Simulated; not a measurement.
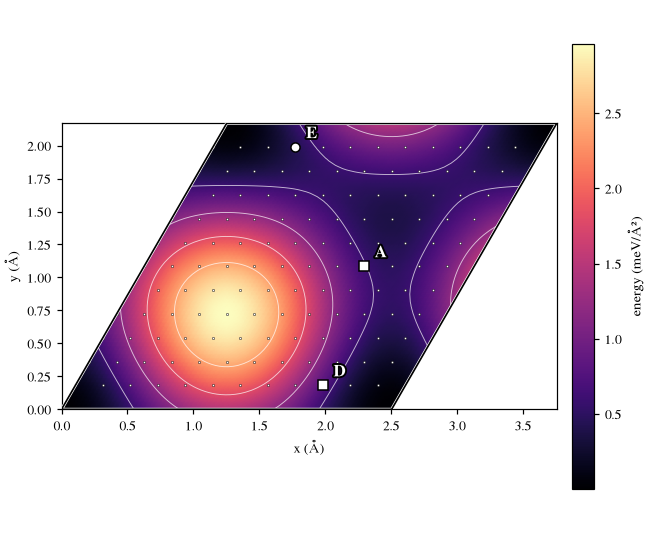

BN (P6_3/mmc, No. 194; 8 atoms in the cell). Gamma surface: rigid slide across a plane, one fault a cell; the plane is (0 0 1) of the conventional cell, and the faces at the cut hold B/N and B/N. Places are given modulo a cell vector. The map is drawn in real space over the plane of the slide. Nothing is relaxed (rigid halves, spacing across the cut fixed). Grid: 12 × 12 points; 31 points were computed and 113 follow by symmetry. All energies are given in meV/Å² relative to the lowest grid point. Level of theory: DFT PBEsol, scalar-relativistic, plane waves, PAW. Settings: cutoff 520 eV, k-mesh 10×10×2 in the order of the run's cell vectors, gaussian smearing 0.05 eV, no spin polarisation.

In the figure: a smooth colour map with a few white contour lines, dots at the grid points, the outline of one cell of the plane, lettered points. Between grid points the surface is interpolated.

Q: Rank the lettered points by energy, lowest first.

A: E (0.43 meV/Å²), A (0.62 meV/Å²), D (0.79 meV/Å²).

Q: What kind of point is each of A, D: minimum, saddle, maximum or slope?

A: A: on a slope; D: on a slope. (In these two coordinates alone; a stationary point may lie a little off the grid point.)

PAW datasets: the set soft_1.

Timing: the run behind this (8 atoms in its input) took 7.8 min on 2 threads of Arm Neoverse N1. Command: `dft run input.yaml --threads 2 --pin off --max-ram 4096MiB --backend cpu --events-out ev --progress --plain --runs-dir out`. The host was shared, so the time is rough. The program was a development build.
